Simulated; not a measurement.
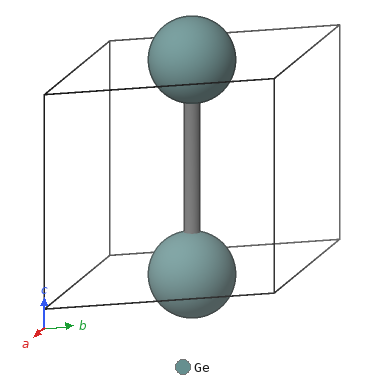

System: Ge, space group Cmmm (No. 65). The picture shows the cell.

Starting cell:
```
CELL_PARAMETERS angstrom
1.38261 -2.51950 0.00000
1.38261 2.51950 0.00000
0.00000 0.00000 2.64273
ATOMIC_POSITIONS crystal
Ge 0.50000 0.50000 0.00000
```

How it was computed, with an electronic-structure code: biaxial strain in the xy plane and strain along z of a crystal, fractional coordinates fixed, by plane-wave density functional theory with PAW datasets, free energies less that of the undisturbed cell. Level: PBEsol, no spin polarisation.

- wave cutoff: 420 eV
- k mesh: 24×24×22
- occupations: Gaussian
- smearing width: 0.15 eV
- k shift: (0, 0, 0) (mesh steps)
- start: relaxed

Predict the map of the energy change over strain zz and strain xx = yy. The grid: strain zz −0.03, −0.015, 0, 0.015, 0.03 ; strain xx = yy −0.03, −0.015, 0, 0.015, 0.03.

At the origin the energy is lower than all eight neighbouring grid points, so a minimum lies at or close to the given structure. The energy change is least, 0.00 meV/atom, at strain zz of 0 and strain xx = yy of 0, and largest, 40.45 meV/atom, at strain zz of −0.03 and strain xx = yy of −0.03. Near the origin the softest direction lies along strain zz, turned by about 5° so that strain xx = yy takes the opposite sign; the curvature across the valley is 2.2 times that along it.

Energy change (meV/atom); rows strain xx = yy, columns strain zz:
|  | −0.03 | −0.015 | 0 | 0.015 | 0.03 |
| --- | --- | --- | --- | --- | --- |
| −0.03 | 40.45 | 30.68 | 26.39 | 26.89 | 31.75 |
| −0.015 | 18.67 | 9.70 | 6.83 | 8.73 | 14.70 |
| 0 | 10.90 | 2.28 | 0.00 | 3.06 | 10.24 |
| 0.015 | 14.73 | 6.84 | 4.89 | 8.34 | 16.43 |
| 0.03 | 28.16 | 21.26 | 19.97 | 23.71 | 32.04 |

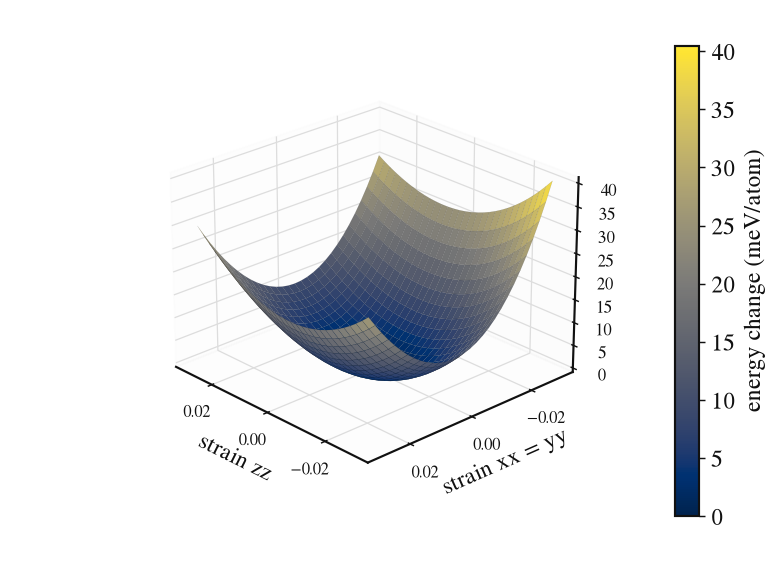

Cost: 25 of the runs behind this (PBEsol single point) needed 16 to 24 s of wall time each (median 17 s), on 1 to 2 threads of Arm Neoverse N1 or Arm Neoverse V2. Launch command of the longest: `dft run input.yaml --threads 1 --pin off --max-ram 2560MiB --backend cpu --events-out ev --progress --plain --runs-dir out`. The hosts were shared, and the program was a development build.
